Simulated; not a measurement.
## Two runs on AlCu$_{3}$

System: AlCu$_{3}$ (Fm-3m, 4 atoms in the cell).
Method of run 1: DFT PBE, scalar-relativistic, plane waves, PAW, no spin polarisation.

The structure derives from a Materials Project entry. Text and figures count atoms from 1; the logs count them from 0 in places.

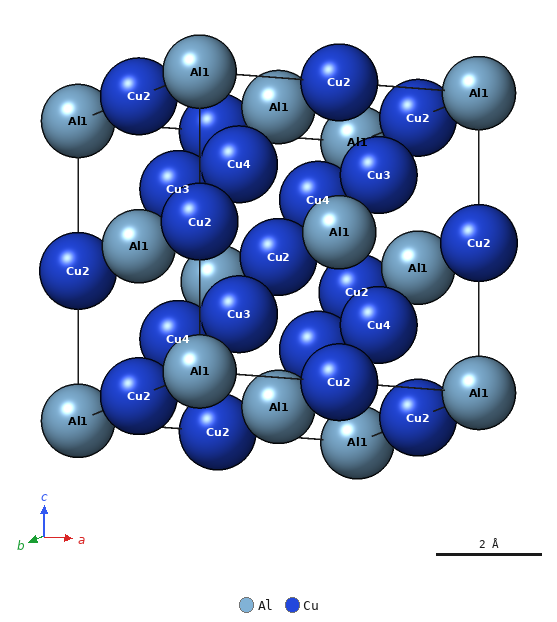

Figure 1. The structure as given in the input (spheres-only view of the cell 4 times as large as that of the calculation, set on its symmetry axes, seen at an oblique angle; atoms are numbered from 1 in the order of the input).

## The input, run 1
```yaml
crystal:
  lattice:
    - [0.0, 2.9067717022, 2.9067717022]
    - [2.9067717022, 0.0, 2.9067717022]
    - [2.9067717022, 2.9067717022, 0.0]
  atoms:
    - { symbol: Al, position: [0.0, 0.0, 0.0] }
    - { symbol: Cu, position: [0.5, 0.5, 0.5] }
    - { symbol: Cu, position: [0.25, 0.25, 0.25] }
    - { symbol: Cu, position: [0.75, 0.75, 0.75] }
basis:
  ecutwfc: 420
kpoints:
  mp_grid: { grid: [12, 12, 12] }
hamiltonian:
  xc: pbe
scf:
  occupations: { method: fermi_dirac, width: 0.15 }
output:
  forces: true
  stress: true
  eigenvalues: true
relax:
  adjacent_minimum: "off"
  f_tol: 0.001
  max_steps: 60
  cell: { stress_tol: 0.02, p_target: 10.0 }
```

Launched with:
```bash
dft run input.yaml --threads 1 --pin off --max-ram 3072MiB --backend cpu --events-out ev --progress --plain --runs-dir out
```

Hardware: 1 thread of Intel Xeon @ 2.70GHz, 189 GiB of memory available, shared host.

## Output, shortened to warnings, some set-up lines, iterations and results (run 1)
```
Basis set: ecut = 420 eV, 941 PW (Γ), exchange–correlation on 60×60×60 points (8 copies of the dense FFT grid, shifted against one another)
Symmetry: 48 space group operations
k-points: 72 of 1728
Initial density: superposition of atomic densities (neutral atoms: chi_scale 0, normalization atom), corrected by the library's trained network
[...]
SCF iter   1: F=—  HF=-20413.732654 eV  |F-HF|=—  |Δ(HF+E_count)|=         —  Δρ=3.62e-3  dr2=4.95e-3  ethr=1.77e-3  ⟨swp⟩=5.2  Hψ=8779  notcnv=0  defer=2
SCF iter   2: F=—  HF=-20413.732114 eV  |F-HF|=—  |Δ(HF+E_count)|=   5.40e-4  Δρ=7.95e-4  dr2=3.49e-4  ethr=8.25e-6  ⟨swp⟩=2.0  Hψ=4358  notcnv=0  defer=1
SCF iter   3: F=—  HF=-20413.732085 eV  |F-HF|=—  |Δ(HF+E_count)|=   2.87e-5  Δρ=6.13e-4  dr2=2.33e-4  ethr=5.82e-7  ⟨swp⟩=2.5  Hψ=4042  notcnv=0  defer=1
SCF iter   4: F=—  HF=-20413.732055 eV  |F-HF|=—  |Δ(HF+E_count)|=   3.06e-5  Δρ=1.48e-4  dr2=8.58e-6  ethr=3.89e-7  ⟨swp⟩=2.1  Hψ=3110  notcnv=0  defer=1
SCF iter   5: F=—  HF=-20413.732051 eV  |F-HF|=—  |Δ(HF+E_count)|=   3.65e-6  Δρ=8.79e-5  dr2=2.37e-6  ethr=1.43e-8  ⟨swp⟩=2.0  Hψ=4600  notcnv=0  defer=1
[... 35 lines ...]
SCF iter   6: F=—  HF=-20413.649169 eV  |F-HF|=—  |Δ(HF+E_count)|=  2.87e-10  Δρ=1.30e-6  dr2=3.99e-10  ethr=3.48e-12  ⟨swp⟩=2.0  Hψ=4598  notcnv=0
SCF iter   7: F=—  HF=-20413.649169 eV  |F-HF|=—  |Δ(HF+E_count)|=  7.28e-12  Δρ=3.58e-7  dr2=3.14e-11  ethr=1.00e-12  ⟨swp⟩=2.2  Hψ=3020  notcnv=0
SCF iter   8: F=-20413.649169 eV  HF=-20413.649169 eV  |F-HF|=0.00e0  |Δ(HF+E_count)|=  3.64e-12  Δρ=4.17e-8  dr2=4.10e-13  ethr=1.00e-12  ⟨swp⟩=5.0  Hψ=10065  notcnv=0
SCF 5 converged in 8 iterations: F = -20413.649169 eV  dr2 = 4.10e-13
relax step   5: F+E_penalty+E_count = -20413.64916916 eV  Δ(F+E_penalty+E_count) = +1.565e-3 eV  max|allowed force component| = 7.401e-17 eV/Å  Δτ_max = 0.0000 Å  P = +10.019 …
basis re-selected at this cell: Δ(F+E_penalty+E_count) = +1.565e-3 eV, ΔP = +0.018 GPa vs the last step (what re-selecting the basis moved, of the pressure what is left beyond the Pulay correction that the steps carried, after the strain that the cell walked since its last selection, with what the …
SCF converged after 8 iterations
Free energy (F): -20413.649169 eV
Harris-Foulkes:  -20413.649169 eV  (|F-HF|=0.00e0)
Internal energy: -20413.573226 eV  (E = F + TS)
E sigma→0 (E₀):  -20413.611198 eV
Entropy (-TS):   -0.075943 eV (-18.986 meV/atom)
Fermi energy:    15.945045 eV
--- Per-component energies (eV) ---
  E_band       = -1129.491789
  E_kinetic    = 927.119570
  E_local      = -13763.914936  (includes V_loc(G=0)·N_el)
  E_nonlocal   = 1174.927871
  E_hartree    = 6131.923014
  E_xc         = -311.740511
  E_vxc        = -380.177431  (∫ρ·V_xc dr)
  E_paw        = -5451.767628  (= ΣΔE_a)
  E_vpaw       = -1351.293620  (= ΣTr[D̂ρ^β])
  E_aug_tail   = 0.000771  (compensation charges beyond the density's cutoff)
  E_ewald      = -9120.121378
  E_smearing   = -0.075943  (= −TS)
  E_closure    = 0.000000  (closes the sum)
  Σ components = -20413.649169   (vs F -20413.649169, Δ=0.00e0)
--- Forces (eV/Å), atoms counted from 1 ---
  atom   1  Al    -0.00000000     0.00000000    -0.00000000
  atom   2  Cu     0.00000000    -0.00000000     0.00000000
  atom   3  Cu     0.00000000     0.00000000     0.00000000
  atom   4  Cu    -0.00000000     0.00000000    -0.00000000
  max |Σ_I F_I| component: 2.31e-17 eV/Å
--- Stress (GPa, compression-positive) ---
       10.019204      -0.000000      -0.000000
       -0.000000      10.019204      -0.000000
       -0.000000      -0.000000      10.019204
  P = ⅓ Tr σ = 10.0192 GPa (100.192 kbar)
--- Relaxed structure (4 steps of the walk, 4 accepted, 1 SCFs on fresh bases) ---
  F+E_penalty+E_count = -20413.64916916 eV   max|allowed force component| = 7.401e-17 eV/Å   (the final SCF, on the basis selected at the relaxed cell)
  cell:  # Å, volume = 47.0379 Å³
    - [-5.111295075015792e-34, 2.8650977830214406, 2.8650977830214406]
    - [2.8650977830214406, -1.0349974396645128e-34, 2.8650977830214406]
    - [2.8650977830214406, 2.8650977830214406, -5.09537203289559e-35]
  atoms:
    - { symbol: Al, position: [4.013170635265659e-34, -4.089035809007153e-34, -1.942649902022328e-34] }
[...]
```

For run 2 the input was changed thus:
```diff
-  occupations: { method: fermi_dirac, width: 0.15 }
+  occupations: { method: tetrahedron_uncorrected }
```

Predict how the results change.

The energy of run 2 (smearing taken to zero) is 21.8 meV per atom higher, which measures how much it depends on this numerical setting. The SCF takes 38 iterations over all geometry steps against 35.

## Output, shortened to warnings, some set-up lines, iterations and results (run 2)
```
Warning: relax: with tetrahedron occupations the Hellmann–Feynman forces and the energy need not agree along the walk (scf.occupations.method in the input reference, under Limitations); prefer a smearing scheme for the relaxation and re-run the relaxed geometry with tetrahedron occupations for the final energies/DOS
Basis set: ecut = 420 eV, 941 PW (Γ), exchange–correlation on 60×60×60 points (8 copies of the dense FFT grid, shifted against one another)
Symmetry: 48 space group operations
k-points: 72 of 1728
Initial density: superposition of atomic densities (neutral atoms: chi_scale 0, normalization atom), corrected by the library's trained network
[...]
SCF iter   1: F=—  HF=-20413.606894 eV  |F-HF|=—  |Δ(HF+E_count)|=         —  Δρ=3.26e-3  dr2=4.04e-3  ethr=1.77e-3  ⟨swp⟩=5.4  Hψ=9280  notcnv=0
SCF iter   2: F=—  HF=-20413.606930 eV  |F-HF|=—  |Δ(HF+E_count)|=   3.66e-5  Δρ=2.91e-3  dr2=1.96e-3  ethr=6.73e-6  ⟨swp⟩=2.2  Hψ=5464  notcnv=0  defer=90
SCF iter   3: F=—  HF=-20413.606441 eV  |F-HF|=—  |Δ(HF+E_count)|=   4.89e-4  Δρ=7.09e-4  dr2=2.49e-4  ethr=3.26e-6  ⟨swp⟩=2.0  Hψ=4417  notcnv=0  defer=91
SCF iter   4: F=—  HF=-20413.606463 eV  |F-HF|=—  |Δ(HF+E_count)|=   2.21e-5  Δρ=5.00e-4  dr2=7.30e-5  ethr=4.15e-7  ⟨swp⟩=2.4  Hψ=3700  notcnv=0  defer=91
SCF iter   5: F=—  HF=-20413.606460 eV  |F-HF|=—  |Δ(HF+E_count)|=   3.24e-6  Δρ=2.62e-4  dr2=1.28e-5  ethr=1.22e-7  ⟨swp⟩=2.0  Hψ=4001  notcnv=0  defer=91
[... 38 lines ...]
SCF iter   7: F=—  HF=-20413.523960 eV  |F-HF|=—  |Δ(HF+E_count)|=   2.89e-9  Δρ=5.47e-7  dr2=4.73e-11  ethr=3.51e-12  ⟨swp⟩=2.0  Hψ=4318  notcnv=0
SCF iter   8: F=—  HF=-20413.523960 eV  |F-HF|=—  |Δ(HF+E_count)|=  4.37e-11  Δρ=2.14e-7  dr2=1.58e-11  ethr=1.00e-12  ⟨swp⟩=2.0  Hψ=3001  notcnv=0
SCF iter   9: F=-20413.523960 eV  HF=-20413.523960 eV  |F-HF|=3.64e-12  |Δ(HF+E_count)|=    0.00e0  Δρ=1.82e-8  dr2=7.40e-14  ethr=1.00e-12  ⟨swp⟩=4.2  Hψ=9058  notcnv=0
SCF 5 converged in 9 iterations: F = -20413.523960 eV  dr2 = 7.40e-14
relax step   5: F+E_penalty+E_count = -20413.52395964 eV  Δ(F+E_penalty+E_count) = +1.542e-3 eV  max|allowed force component| = 6.014e-17 eV/Å  Δτ_max = 0.0000 Å  P = +10.019 …
basis re-selected at this cell: Δ(F+E_penalty+E_count) = +1.542e-3 eV, ΔP = +0.018 GPa vs the last step (what re-selecting the basis moved, of the pressure what is left beyond the Pulay correction that the steps carried, after the strain that the cell walked since its last selection, with what the …
SCF converged after 9 iterations
Free energy (F): -20413.523960 eV
Harris-Foulkes:  -20413.523960 eV  (|F-HF|=3.64e-12)
Internal energy: -20413.523937 eV  (E = F + TS)
E sigma→0 (E₀):  -20413.523960 eV
Entropy (-TS):   -0.000023 eV (-0.006 meV/atom)
Fermi energy:    15.931049 eV
--- Per-component energies (eV) ---
  E_band       = -1130.124759
  E_kinetic    = 927.079132
  E_local      = -13765.340727  (includes V_loc(G=0)·N_el)
  E_nonlocal   = 1174.778336
  E_hartree    = 6132.277587
  E_xc         = -311.733211
  E_vxc        = -380.168011  (∫ρ·V_xc dr)
  E_paw        = -5451.625864  (= ΣΔE_a)
  E_vpaw       = -1351.029426  (= ΣTr[D̂ρ^β])
  E_aug_tail   = 0.000774  (compensation charges beyond the density's cutoff)
  E_ewald      = -9118.959964
  E_smearing   = -0.000023  (= −TS)
  E_closure    = 0.000000  (closes the sum)
  Σ components = -20413.523960   (vs F -20413.523960, Δ=0.00e0)
--- Forces (eV/Å), atoms counted from 1 ---
  atom   1  Al    -0.00000000     0.00000000     0.00000000
  atom   2  Cu     0.00000000    -0.00000000     0.00000000
  atom   3  Cu    -0.00000000    -0.00000000    -0.00000000
  atom   4  Cu     0.00000000     0.00000000     0.00000000
  max |Σ_I F_I| component: 9.25e-18 eV/Å
--- Stress (GPa, compression-positive) ---
       10.019016       0.000000       0.000000
        0.000000      10.019016       0.000000
        0.000000       0.000000      10.019016
  P = ⅓ Tr σ = 10.0190 GPa (100.190 kbar)
--- Relaxed structure (4 steps of the walk, 4 accepted, 1 SCFs on fresh bases) ---
  F+E_penalty+E_count = -20413.52395964 eV   max|allowed force component| = 6.014e-17 eV/Å   (the final SCF, on the basis selected at the relaxed cell)
  cell:  # Å, volume = 47.0559 Å³
    - [-5.716370498877711e-34, 2.8654626891790316, 2.8654626891790316]
    - [2.8654626891790316, 3.582683460102683e-34, 2.8654626891790316]
    - [2.8654626891790316, 2.8654626891790316, 1.9107645123358464e-34]
  atoms:
    - { symbol: Al, position: [1.6354957000191854e-34, -5.070834683258746e-34, -3.3408714747853304e-35] }
[...]
```

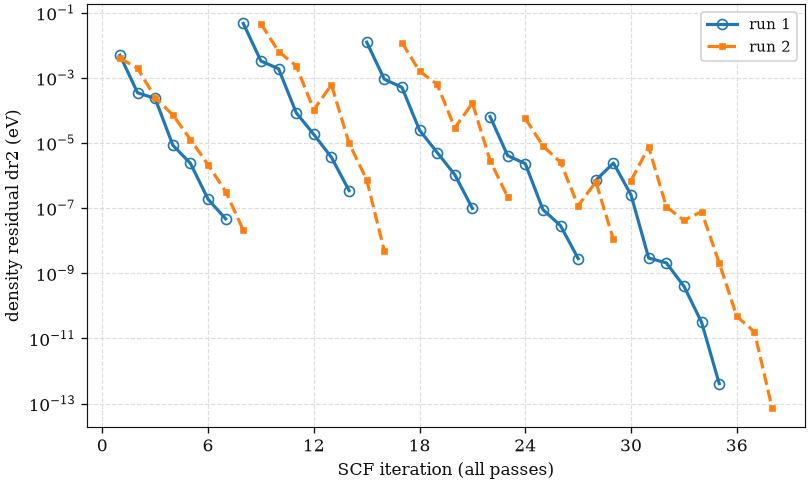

Figure 2. Convergence of the two runs: density residual dr2 against the SCF iteration. A break in a curve parts two SCF passes. Run 1 takes 35 iterations in all, and run 2 takes 38.

## The two runs side by side

| quantity | run 1 | run 2 |
| --- | --- | --- |
| outcome | converged | converged |
| free energy per atom (eV) | −5103.4123 | −5103.3810 |
| energy per atom, smearing taken to zero (eV) | −5103.4028 | −5103.3810 |
| gap on the mesh (eV) | 0.00 | 0.00 |
| pressure (GPa) | 10.02 | 10.02 |
| largest force (eV/Å) | 0.000 | 0.000 |
| SCF iterations | 35 | 38 |
| irreducible k-points | 72 | 72 |
| wall time (shared host) | 36 s | 35 s |

For both runs: Results are sensitive to the k-point mesh. The cell was relaxed to the target pressure of the input; what is minimised is then the enthalpy E + pV.
